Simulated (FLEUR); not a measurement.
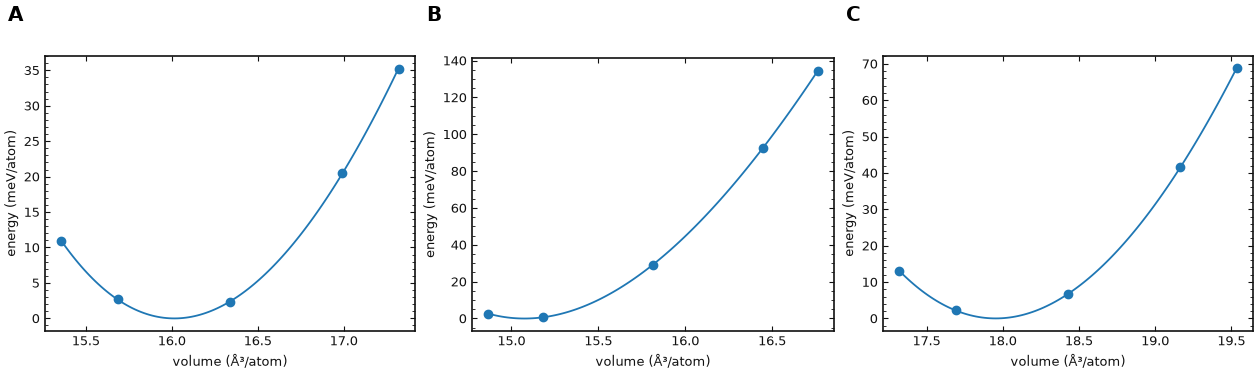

Each panel shows the energy against volume for one of these solids: Nb, Im-3m (No. 229); Pt, P6_3/mmc (No. 194); TiAl, P4/mmm (No. 123).

How it was computed, with FLEUR MaX-R8.1 (later development tree): all-electron LAPW DFT, no spin polarisation; energies at scaled volumes of the given cell, shape and fractions fixed, counted from the fit's minimum, third-order Birch-Murnaghan fit. Level: SCAN.

Question: Match the panels to the solids.

Answer: A is TiAl (energy from 2.37 meV/atom to 35.25 meV/atom, V0 16.02 Å³/atom, B0 121 GPa); B is Pt (energy from 1 meV/atom to 134 meV/atom, V0 15.07 Å³/atom, B0 287 GPa); C is Nb (energy from 2.20 meV/atom to 68.74 meV/atom, V0 17.95 Å³/atom, B0 179 GPa).

For Pt, limits of the calculation: spin-orbit coupling left out, heavy elements; the atomic fractions, and in a volume scan the shape, are frozen while scaling, which makes layered, chain and framework solids too stiff.

For TiAl, limits of the calculation: the atomic fractions, and in a volume scan the shape, are frozen while scaling, which makes layered, chain and framework solids too stiff.
